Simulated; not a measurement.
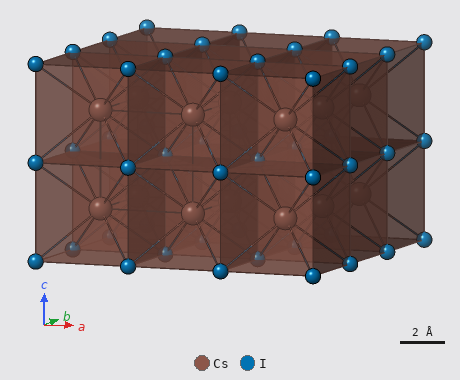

The starting point is a crystal of CsI (set up in Pm-3m). A polyhedral model of the cell of the calculation, repeated 2 × 2 × 1 with one cell outlined, seen slightly off an axis.

The calculation used DFT r2SCAN, scalar-relativistic, plane waves, PAW. Settings: plane-wave cutoff 500 eV; k-point mesh 6 × 6 × 6; occupations gaussian; smearing width 0.02 eV; no spin polarisation.

The variant: All lengths are scaled by −1.0 % (volume −3.0 %), the atoms keeping their fractional coordinates. No relaxation follows.

Input
```yaml
crystal:
  lattice:
    - [4.5624510538, 0.0, 0.0]
    - [0.0, 4.5624510538, 0.0]
    - [0.0, 0.0, 4.5624510538]
  atoms:
    - { symbol: Cs, position: [0.0, 0.0, 0.0] }
    - { symbol: I, position: [0.5, 0.5, 0.5] }
basis:
  ecutwfc: 500
kpoints:
  mp_grid: { grid: [6, 6, 6] }
hamiltonian:
  xc: r2scan
scf:
  occupations: { method: gaussian, width: 0.02 }
output:
  forces: true
  stress: true
  eigenvalues: true
```

Run as
```bash
dft run input.yaml --threads 1 --pin off --max-ram 2560MiB --backend cpu --events-out ev --progress --plain --runs-dir out
```

### What is the effect?

The energy rises by 1.9 meV per atom. The pressure goes from 0.0 to 0.4 GPa. All forces vanish by symmetry. Some distances before and after: Cs–I 3.992 → 3.951 Å. The space group stays Pm-3m (No. 221).

Timing: of two timed runs behind this (r2SCAN single point; inputs of 2 atoms), the shorter took 11 s of wall time and the longer 46 s, on one thread of Intel Xeon at 2.5 GHz (Skylake/Cascade Lake). The hosts were shared, and the program was a development build.
